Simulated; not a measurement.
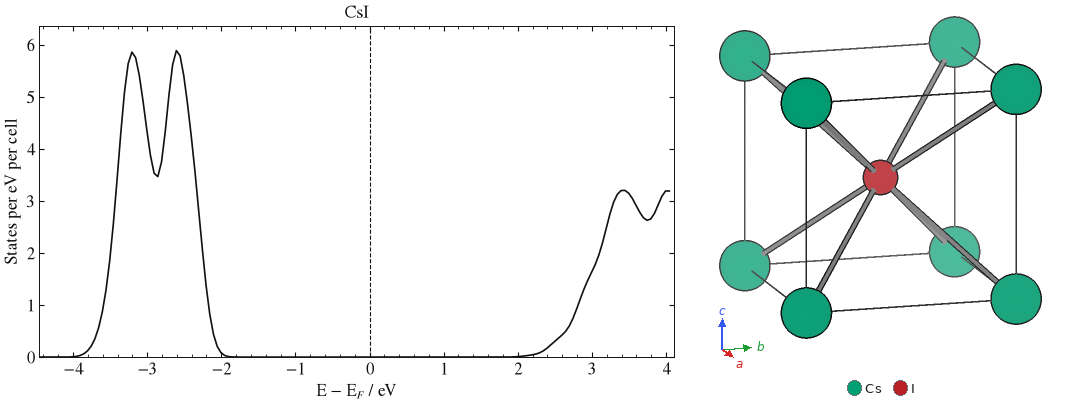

Density of states, beside the structure. Energies are counted from the Fermi level, put mid-gap where there is a gap. The curve is built from the levels of the k mesh with Gaussians 0.3 eV wide, which also blur the band edges.

The material is CsI, space group P4/mmm (No. 123), 2 atoms in the cell, epitaxial (xy) strain +1.0%.

DFT, r2SCAN, plane waves, PAW, no spin polarisation, 6×6×6 k mesh, 500 eV cutoff.

**Metal or insulator, going by the density of states?**

There is a gap; over the k points computed it is 4.41 eV (indirect; the smallest direct gap is 4.50 eV).

**How wide is the upper valence band?**

The upper group of valence states starts about 1.5 eV under the valence-band top (which lies at −2.2 eV on this axis), with a gap beneath it; it holds about 6 electrons a cell.

Spin-orbit coupling is left out, which matters for I.

Run time: the r2SCAN single point behind this (2 atoms in its input) took 7 s (wall time) on 4 threads of Arm Neoverse N1, with a peak memory of 0.62 GiB. The host was shared, and the program was a development build.
